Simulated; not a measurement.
## Run report: SiO₂, field-gradient calculation (part 1 of 2)

System: SiO₂ (Cmce, 24 atoms in the cell).
Method: DFT, PBE, plane waves, PAW, no spin polarisation.

The structure derives from a Materials Project entry. Figures and captions count atoms from 1; the log counts them from 0 in places.

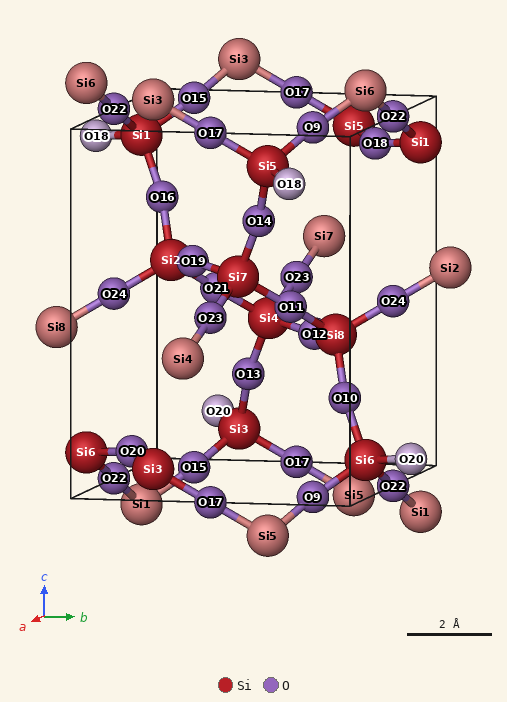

Figure 1. The structure (ball-and-stick view of the cell of the calculation, seen slightly off an axis; neighbours outside the cell are drawn fainter; atoms are numbered from 1 in the order of the input). Near neighbours in the crystal (not all of them lie inside the picture): Si has 4 O at 1.60 to 1.61 Å; O has 2 Si at 1.60 to 1.61 Å.

### Input file
```yaml
crystal:
  lattice:
    - [4.508138421, -5.1273102223, 0.0]
    - [4.508138421, 5.1273102223, 0.0]
    - [0.0, 0.0, 8.9926986]
  atoms:
    - { symbol: Si, position: [0.30687689, 0.03930053, 0.90952002] }
    - { symbol: Si, position: [0.46069947, 0.19312311, 0.59047998] }
    - { symbol: Si, position: [0.03930053, 0.30687689, 0.09047998] }
    - { symbol: Si, position: [0.19312311, 0.46069947, 0.40952002] }
    - { symbol: Si, position: [0.96069947, 0.69312311, 0.90952002] }
    - { symbol: Si, position: [0.69312311, 0.96069947, 0.09047998] }
    - { symbol: Si, position: [0.80687689, 0.53930053, 0.59047998] }
    - { symbol: Si, position: [0.53930053, 0.80687689, 0.40952002] }
    - { symbol: O, position: [0.80781623, 0.80781623, 0.0] }
    - { symbol: O, position: [0.63209758, 0.86790242, 0.25] }
    - { symbol: O, position: [0.69218377, 0.69218377, 0.5] }
    - { symbol: O, position: [0.33314225, 0.66685775, 0.38700594] }
    - { symbol: O, position: [0.13209758, 0.36790242, 0.25] }
    - { symbol: O, position: [0.86790242, 0.63209758, 0.75] }
    - { symbol: O, position: [0.19218377, 0.19218377, 0.0] }
    - { symbol: O, position: [0.36790242, 0.13209758, 0.75] }
    - { symbol: O, position: [0.0, 0.5, 0.0] }
    - { symbol: O, position: [0.16685775, 0.83314225, 0.88700594] }
    - { symbol: O, position: [0.66685775, 0.33314225, 0.61299406] }
    - { symbol: O, position: [0.83314225, 0.16685775, 0.11299406] }
    - { symbol: O, position: [0.30781623, 0.30781623, 0.5] }
    - { symbol: O, position: [0.5, 0.0, 0.0] }
    - { symbol: O, position: [0.0, 0.5, 0.5] }
    - { symbol: O, position: [0.5, 0.0, 0.5] }
kpoints:
  mp_grid: { grid: [3, 3, 3] }
scf:
  occupations: { method: fermi_dirac, width: 0.02 }
  eigensolver: { kind: davidson }
hamiltonian:
  xc: pbe
  pseudopotentials: { kind: paw, frozen_core: stored }
output:
  forces: true
  stress: true
  populations: true
  efg: { quadrupole_moments_barn: { O: -0.02558 } }
  write_density: true
  write_potential: true
  elf: true
  volumetric_format: npy
basis:
  ecutrho_ratio: 9
```

Hardware: 1 thread of Intel Xeon (Sapphire Rapids), 64 GiB of memory available, shared host.

Command:
```bash
dft run input.yaml --threads 1 --pin off --max-ram 3072MiB --backend cpu --events-out ev --progress --plain --runs-dir out
```

### Output
```
Engine: dft, x86_64-unknown-linux-gnu
Pseudopotentials: kind: paw
Pseudopotential: Si, paw, valence charge 4, recommended cutoff 420 eV (normal), Si.paw
Pseudopotential: O, paw, valence charge 6, recommended cutoff 420 eV (normal), O.paw
Functional definition: PBE
  parameter kappa = 0.804
  parameter beta = 0.06672455060314922
  exchange = pbe_x(kappa = kappa, mu = beta*pi^2/3)
  correlation = pbe_c(beta = beta)
Crystal: 24 atoms, lattice volume = 415.726 Å³
Basis set: ecut = 420 eV, 8145 PW (Γ), exchange–correlation on 144×144×192 points (8 copies of the dense FFT grid, shifted against one another)
Bands: 88, of which v1, the nominal top of the filled ones, is band 64 counted from 1 (63 counted from 0)
Symmetry: 8 space group operations
Space group: Cmce (ITA 64), of the structure as read, at distance tolerance 7.5e-5 Å
k-points: 8 of 27
Non-local potential: Si, projectors of the file, l = 0: 2, l = 1: 2, l = 2: 2
Non-local potential: O, projectors of the file, l = 0: 2, l = 1: 2, l = 2: 1
PAW form: soft (Blöchl's): semilocal exchange-correlation on the pseudo side does not see the compensation charge
PAW one-centre angular grid: Si, 110 points (default); XC on 64 Gauss nodes
PAW one-centre angular grid: O, 110 points (default); XC on 64 Gauss nodes
Initial density: superposition of atomic densities (neutral atoms: chi_scale 0, normalization atom), corrected by the library's trained network
Initial wavefunctions: pseudopotential atomic-orbital guess
Functional: x = pbe(κ = 0.804, μ = 0.2195149727645171), c = pbe(β = 0.06672455060314922)
SCF iter   1: F=—  HF=-14192.430446 eV  |F-HF|=—  |Δ(HF+E_count)|=         —  Δρ=1.42e-3  dr2=5.52e-3  ethr=1.77e-3  ⟨swp⟩=12.0  Hψ=4106  notcnv=0
preconditioner: auto → Resta (q_TF=auto, 2.242 Å⁻¹)  ε∞=2.6  [insulator: Δε(μ)=5.444 eV  Ē_g=16.483 eV  σ=0.020 eV  W_gap=1.00  n_scr=74 (ndim 8)  ℏωp=20.6 eV  f_vac=0.340  D(μ)=0.00/eV (n_scr^D=0)  ε∞_Penn≈2.6]
iter 2 solved again at ethr=4.15e-7 eV; its pass at ethr=4.31e-6 eV (dr2=5.31e-4 eV) is discarded
SCF iter   2: F=—  HF=-14192.432395 eV  |F-HF|=—  |Δ(HF+E_count)|=   1.95e-3  Δρ=5.10e-4  dr2=5.25e-4  ethr=4.15e-7  ⟨swp⟩=2.1  Hψ=3406  notcnv=0  defer=1
SCF iter   3: F=—  HF=-14192.432782 eV  |F-HF|=—  |Δ(HF+E_count)|=   3.88e-4  Δρ=1.83e-4  dr2=9.06e-5  ethr=4.10e-7  ⟨swp⟩=3.1  Hψ=1437  notcnv=0  defer=1
SCF iter   4: F=—  HF=-14192.432954 eV  |F-HF|=—  |Δ(HF+E_count)|=   1.72e-4  Δρ=7.81e-5  dr2=1.87e-5  ethr=7.08e-8  ⟨swp⟩=3.1  Hψ=1708  notcnv=0  defer=1
SCF iter   5: F=—  HF=-14192.432950 eV  |F-HF|=—  |Δ(HF+E_count)|=   4.41e-6  Δρ=1.84e-5  dr2=1.54e-6  ethr=1.46e-8  ⟨swp⟩=3.1  Hψ=1510  notcnv=0  defer=1
SCF iter   6: F=—  HF=-14192.432950 eV  |F-HF|=—  |Δ(HF+E_count)|=   1.50e-7  Δρ=5.87e-6  dr2=1.14e-7  ethr=1.20e-9  ⟨swp⟩=3.1  Hψ=1451  notcnv=0  defer=1
SCF iter   7: F=-14192.432949 eV  HF=-14192.432949 eV  |F-HF|=3.95e-9  |Δ(HF+E_count)|=   4.13e-8  Δρ=1.58e-6  dr2=8.05e-9  ethr=8.90e-11  ⟨swp⟩=3.1  Hψ=1467  notcnv=0  defer=1
the search or the solves at the SCF's close may have found levels that the self-consistency loop had missed (the run counts none). By its estimate they hold under 1e-12 electrons; where the run keeps them, the occupations were computed again with them
SCF 1 converged in 7 iterations: F = -14192.432949 eV  dr2 = 8.05e-9
  Residual-converged pass: ⟨swp⟩=6.0  Hψ=3146  notcnv=0  max |occ|·‖R‖ = 1.0e-8 eV (tolerance 1.0e-8 eV)  dr2=7.89e-9  dr2_onsite=3.34e-10  max |Δocc| = 0.0e0
  greatest PAW one-centre occupation: 0.862 electrons in one spin orbital (limit 2), on the O atom at site 19 (counted from 0), in its partial waves of l = 0
```

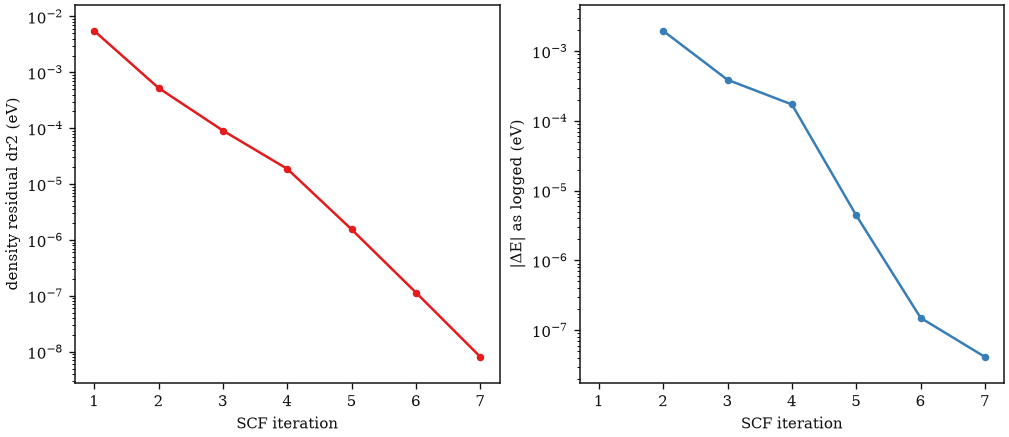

Figure 2. Convergence of the self-consistent field: density residual dr2 and size of the energy change against the SCF iteration. The residual falls at every step.

```
WARN: The input density's exchange-correlation potential varies sharply where the density is thin. Do not read a vacuum level from v_tot or v_xc, or from such a field of the output density. On a cell that repeats whose density bears no net charge and no dipole along the vacuum's axis use v_es (v_loc + v_h of the components); under efield.dipole_correction with no amplitude use v_es + v_field, which holds any external_charges[].barrier, or the levels of the report's work_function block, which leave it out; under a non-zero efield.amplitude the vacuum is tilted and has no level; on a cell that repeats and bears such a dipole with no correction it is tilted too, and efield.dipole_correction with no amplitude gives each side of its ramp a level where efield: is served; in a cell that repeats whose density bears a net charge (total_charge, or a fill off its count) it is curved and has none; of a slab under crystal.periodic whose density bears no net charge use v_es, which has a level on each side, short of where the two are joined; of another it falls or rises all the way out and has none; of a slab beside external_charges read slab_vacuum_level instead, which it has where they leave it neutral. The grid or the basis barely resolves most such structure, and the values can differ between equally converged runs; as a rule a tighter scf.convergence.dr2_threshold does not remove it. Where the density itself ripples (under the LDA too) a higher basis.ecutwfc lessens it. The files hold the spikes' plane waves up to the density's cutoff. Files: v_tot and the like, and their columns of v_z.tsv (output.write_potential); v_xc and the like, and their columns of v_comp_z.tsv (output.write_potential_components); where files of the output density stand in their place, no point of their own thin density is over the threshold below, and this is of outcome.potential() and, of a run that writes arrays (npy), the arrays of these names. Measured: with its Gaussian average of σ = 0.25 Å subtracted twice, the exchange-correlation potential is over 0.1 eV at 5030 of the grid points where the equally averaged density (valence and model cores) is under 1e-3 e/Å³, and 1.96 eV at the most among them, at an averaged density of 6.8e-4 e/Å³. See output.write_potential in the manual, Limitations
SCF converged after 7 iterations
Free energy (F): -14192.432949 eV
Harris-Foulkes:  -14192.432949 eV  (|F-HF|=3.95e-9)
Internal energy: -14192.432949 eV  (E = F + TS)
E sigma→0 (E₀):  -14192.432949 eV
Fermi energy:    2.753064 eV
--- Per-component energies (eV) ---
  E_band       = -900.421606
  E_kinetic    = 3227.357873
  E_local      = -10963.353834  (includes V_loc(G=0)·N_el)
  E_nonlocal   = 962.829316
  E_hartree    = 4192.491598
  E_xc         = -1633.412217
  E_vxc        = -1895.816896  (∫ρ·V_xc dr)
  E_paw        = -6653.298993  (= ΣΔE_a)
  E_vpaw       = -616.424191  (= ΣTr[D̂ρ^β])
  E_aug_tail   = 0.000745  (compensation charges beyond the density's cutoff)
  E_ewald      = -3325.047437
  E_smearing   = -0.000000  (= −TS)
  E_closure    = -0.000000  (closes the sum)
  Σ components = -14192.432949   (vs F -14192.432949, Δ=0.00e0)
--- Forces (eV/Å), atoms counted from 1 ---
  atom   1  Si    -0.02142891     0.01185468     0.01710093
  atom   2  Si     0.02142891     0.01185468    -0.01710093
  atom   3  Si    -0.02142891    -0.01185468    -0.01710093
  atom   4  Si     0.02142891    -0.01185468     0.01710093
  atom   5  Si     0.02142891     0.01185468     0.01710093
  atom   6  Si     0.02142891    -0.01185468    -0.01710093
  atom   7  Si    -0.02142891     0.01185468    -0.01710093
  atom   8  Si    -0.02142891    -0.01185468     0.01710093
  atom   9  O     -0.13732981     0.00000000     0.00000000
  atom  10  O     -0.00000000    -0.10232183    -0.00000000
  atom  11  O      0.13732981    -0.00000000    -0.00000000
  atom  12  O      0.00000000     0.24658233    -0.14464987
  atom  13  O     -0.00000000    -0.10232183     0.00000000
  atom  14  O     -0.00000000     0.10232183     0.00000000
  atom  15  O      0.13732981    -0.00000000     0.00000000
  atom  16  O     -0.00000000     0.10232183    -0.00000000
  atom  17  O     -0.00000000     0.00000000     0.00000000
  atom  18  O     -0.00000000    -0.24658233    -0.14464987
  atom  19  O     -0.00000000    -0.24658233     0.14464987
  atom  20  O      0.00000000     0.24658233     0.14464987
  atom  21  O     -0.13732981     0.00000000    -0.00000000
  atom  22  O      0.00000000     0.00000000     0.00000000
  atom  23  O     -0.00000000     0.00000000     0.00000000
  atom  24  O      0.00000000     0.00000000     0.00000000
  max |Σ_I F_I| component: 5.55e-17 eV/Å
--- Stress (GPa, compression-positive) ---
        3.719018       0.000000       0.000000
        0.000000       3.700816       0.000000
        0.000000       0.000000       3.688657
  P = ⅓ Tr σ = 3.7028 GPa (37.028 kbar)
--- PAW observables at the nuclei: V_zz in 10²¹ V/m², potentials from the cell's mean, atoms counted from 1 ---
  atom   1  Si V_zz =    -0.394584   η = 0.9667   by run symmetry: allowed
            electrostatic potential = -1352.008509 V   contact ρ = none
  atom   2  Si V_zz =    -0.394584   η = 0.9667   by run symmetry: allowed
            electrostatic potential = -1352.008509 V   contact ρ = none
  atom   3  Si V_zz =    -0.394584   η = 0.9667   by run symmetry: allowed
            electrostatic potential = -1352.008509 V   contact ρ = none
  atom   4  Si V_zz =    -0.394584   η = 0.9667   by run symmetry: allowed
            electrostatic potential = -1352.008509 V   contact ρ = none
  atom   5  Si V_zz =    -0.394584   η = 0.9667   by run symmetry: allowed
            electrostatic potential = -1352.008509 V   contact ρ = none
  atom   6  Si V_zz =    -0.394584   η = 0.9667   by run symmetry: allowed
            electrostatic potential = -1352.008509 V   contact ρ = none
  atom   7  Si V_zz =    -0.394584   η = 0.9667   by run symmetry: allowed
            electrostatic potential = -1352.008509 V   contact ρ = none
  atom   8  Si V_zz =    -0.394584   η = 0.9667   by run symmetry: allowed
            electrostatic potential = -1352.008509 V   contact ρ = none
  atom   9  O  V_zz =   +10.407959   η = 0.0345   by run symmetry: allowed   C_q = -6.4375 MHz
            electrostatic potential = -616.415332 V   contact ρ = none
  atom  10  O  V_zz =   +10.512885   η = 0.0300   by run symmetry: allowed   C_q = -6.5024 MHz
            electrostatic potential = -616.431299 V   contact ρ = none
  atom  11  O  V_zz =   +10.407959   η = 0.0345   by run symmetry: allowed   C_q = -6.4375 MHz
            electrostatic potential = -616.415332 V   contact ρ = none
  atom  12  O  V_zz =    +9.906332   η = 0.1209   by run symmetry: allowed   C_q = -6.1273 MHz
            electrostatic potential = -616.445412 V   contact ρ = none
  atom  13  O  V_zz =   +10.512885   η = 0.0300   by run symmetry: allowed   C_q = -6.5024 MHz
            electrostatic potential = -616.431299 V   contact ρ = none
  atom  14  O  V_zz =   +10.512885   η = 0.0300   by run symmetry: allowed   C_q = -6.5024 MHz
            electrostatic potential = -616.431299 V   contact ρ = none
  atom  15  O  V_zz =   +10.407959   η = 0.0345   by run symmetry: allowed   C_q = -6.4375 MHz
            electrostatic potential = -616.415332 V   contact ρ = none
  atom  16  O  V_zz =   +10.512885   η = 0.0300   by run symmetry: allowed   C_q = -6.5024 MHz
            electrostatic potential = -616.431299 V   contact ρ = none
  atom  17  O  V_zz =   +10.635234   η = 0.0139   by run symmetry: allowed   C_q = -6.5781 MHz
            electrostatic potential = -616.420722 V   contact ρ = none
  atom  18  O  V_zz =    +9.906332   η = 0.1209   by run symmetry: allowed   C_q = -6.1273 MHz
            electrostatic potential = -616.445412 V   contact ρ = none
  atom  19  O  V_zz =    +9.906332   η = 0.1209   by run symmetry: allowed   C_q = -6.1273 MHz
            electrostatic potential = -616.445412 V   contact ρ = none
  atom  20  O  V_zz =    +9.906332   η = 0.1209   by run symmetry: allowed   C_q = -6.1273 MHz
            electrostatic potential = -616.445412 V   contact ρ = none
  atom  21  O  V_zz =   +10.407959   η = 0.0345   by run symmetry: allowed   C_q = -6.4375 MHz
            electrostatic potential = -616.415332 V   contact ρ = none
  atom  22  O  V_zz =   +10.635234   η = 0.0139   by run symmetry: allowed   C_q = -6.5781 MHz
            electrostatic potential = -616.420722 V   contact ρ = none
  atom  23  O  V_zz =   +10.635234   η = 0.0139   by run symmetry: allowed   C_q = -6.5781 MHz
            electrostatic potential = -616.420722 V   contact ρ = none
  atom  24  O  V_zz =   +10.635234   η = 0.0139   by run symmetry: allowed   C_q = -6.5781 MHz
            electrostatic potential = -616.420722 V   contact ρ = none
--- Band table (eV; the first three rows and the last of 8) ---
  k-point 0: bands = ["-19.4651", "-19.0633", "-18.5964", "-18.5850", "-18.5800", "-18.0675", "-18.0508", "-18.0461", "-17.4608", "-17.4512", "-17.4304", "-17.4278", "-17.4238", "-17.4213", "-17.4120", "-17.4051", "-8.9677", "-8.8450", "-8.7625", "-7.8902", "-7.7846", "-7.3882", "-6.6346", "-5.9680", "-5.8810", "-5.6751", "-5.5479", "-5.5450", "-5.5039", "-5.4471", "-5.3610", "-5.1348", "-3.3557", "-3.2995", "-3.0612", "-2.8171", "-2.7544", "-2.7004", "-2.6563", "-2.6513", "-2.4752", "-2.1797", "-2.0739", "-2.0587", "-2.0445", "-2.0141", "-1.9922", "-1.9059", "-1.7342", "-1.6577", "-1.6471", "-1.5794", "-1.2869", "-1.2528", "-1.2193", "-0.9983", "-0.9954", "-0.9179", "-0.8456", "-0.7789", "-0.6126", "-0.3979", "-0.0300", "0.0111", "5.4848", "7.7032", "7.8445", "8.3817", "8.6654", "8.7310", "8.9498", "9.1310", "9.2188", "9.4667", "9.6387", "9.7884", "9.7961", "9.8302", "9.8661", "9.9910", "10.0990", "10.5301", "10.6083", "10.7546", "10.9080", "11.0043", "11.4392", "11.4511"]
```

Cost: the run behind this (24 atoms in its input) took 30 s of wall time on one thread of Intel Xeon Platinum 8488C (Sapphire Rapids). The machine was shared, so the time is rough. The program was a development build.
